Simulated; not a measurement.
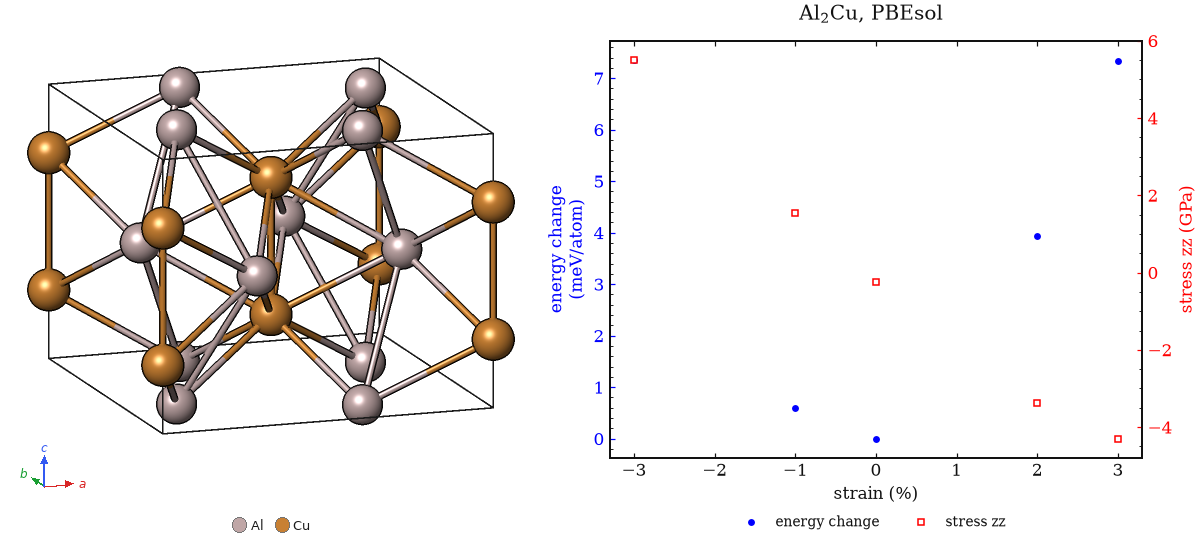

Plotted: energy change and stress zz against strain for Al₂Cu, space group I4/mcm (No. 140). The cell is drawn beside the plot.

Cell as given: a = 5.992 Å, b = 5.992 Å, c = 4.829 Å, α = 90.00°, β = 90.00°, γ = 90.00°; 12 atoms.

Calculation: energy, stress and cell of a relaxed crystal along a series of strains, atoms and what the cell freedom names relaxed within the symmetry; stress is positive in compression; plane waves with PAW datasets, Γ-centred k mesh; energies extrapolated to zero smearing. Level: PBEsol, no spin polarisation.

- wave cutoff: 420 eV
- k mesh: 6×6×8
- occupations: Gaussian
- smearing width: 0.1 eV
- strain kind: uniaxial along c
- cell freedom: lengths a and b free, angles held

The points at strain −2 % and 1 % are left out of the plot. What values does the calculation give there?

```json
{"strain (%)": "-2", "energy change (meV/atom)": "3.11", "stress zz (GPa)": "3.56"}
{"strain (%)": "1", "energy change (meV/atom)": "1.17", "stress zz (GPa)": "-2.21"}
```

Caveats: given cell holds a small stress on this mesh.

Wall times with 12 atoms in the input: PBEsol single point, 14 s on one thread of Intel Xeon 6975P-C (Granite Rapids); PBEsol cell relaxation (6 runs), 51 to 87 s each on one thread of AMD EPYC 9R14 (Zen 4). Each time covers all that its run computed. The hosts were shared, so the times are rough. The program was a development build.
